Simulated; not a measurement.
System: TiAl₃.

```
Ti Al
1.0
     3.84535   -3.84535    0.00000
     0.00000    0.00000    8.62281
    -3.84535   -3.84535    0.00000
Ti Al
4 12
Direct
  0.00000 0.00000 0.99202
  0.50000 0.50000 0.99202
  0.50000 0.00000 0.49202
  0.00000 0.50000 0.49202
  0.50000 0.00000 0.99208
  0.00000 0.50000 0.99208
  0.00000 0.00000 0.49208
  0.50000 0.50000 0.49208
  0.75000 0.25000 0.76103
  0.25000 0.75000 0.76103
  0.25000 0.25000 0.26103
  0.75000 0.75000 0.26103
  0.25000 0.25000 0.76103
  0.75000 0.75000 0.76103
  0.75000 0.25000 0.26103
  0.25000 0.75000 0.26103
```

Space group Fmm2; a cell that goes back to a database of computed crystals (as listed there, or changed since), not necessarily the ambient phase; not relaxed (largest force 0.4 eV/Å); computed without spin polarisation.

Method: DFT PBE, scalar-relativistic, plane waves, PAW.

**What can the converged valence pseudo-density and electron localisation function tell about the bonding?**

Ti–Al (2.72 Å): ρ is about 0.23 e/Å³ halfway; the ELF is about 0.40 at the midpoint.
Al–Al (2.72 Å): ρ is about 0.23 e/Å³ halfway; the ELF peaks at about 0.70 between the atoms.
Ti–Al (2.84 Å): ρ at the midpoint is about 0.21 e/Å³; the ELF is about 0.40 at the midpoint.
Al–Al (2.84 Å): ρ is about 0.21 e/Å³ halfway; the ELF peaks at about 0.65 between the atoms.

**Does the calculation give a band gap?**

It is metallic or semimetallic at this level of theory: no gap opens.

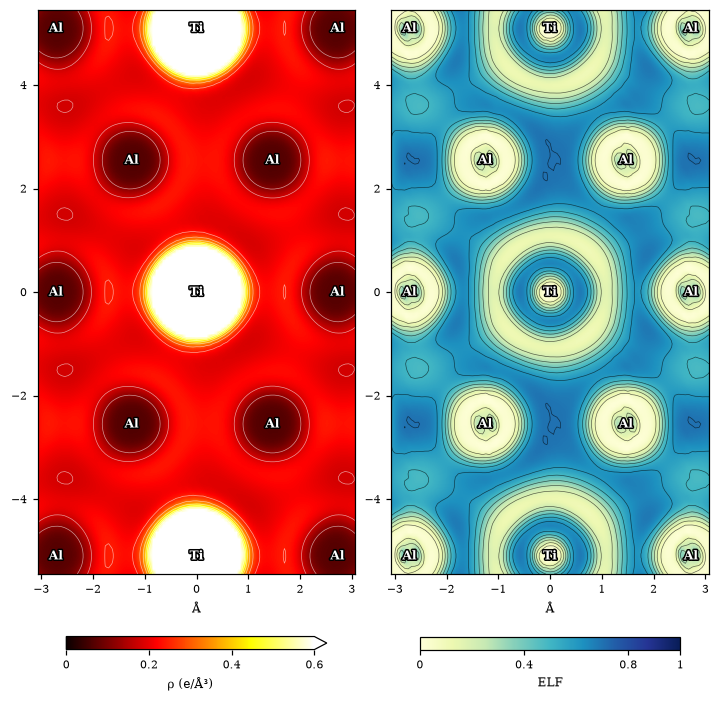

Computed valence pseudo-density and electron localisation function on the (110) plane of the conventional cell, in this order. 

In a PAW calculation such maps are meaningful between the atoms, not at the nuclei.

The PBE single point behind this (4 atoms in its input) needed 53 s (wall time) on 2 threads of Arm Neoverse V1, with a peak memory of 1.1 GiB. Command: `dft run input.yaml --threads 2 --pin off --max-ram 5120MiB --backend cpu --events-out ev --progress --plain --runs-dir out`. The host was shared with other jobs. The program was a development build.
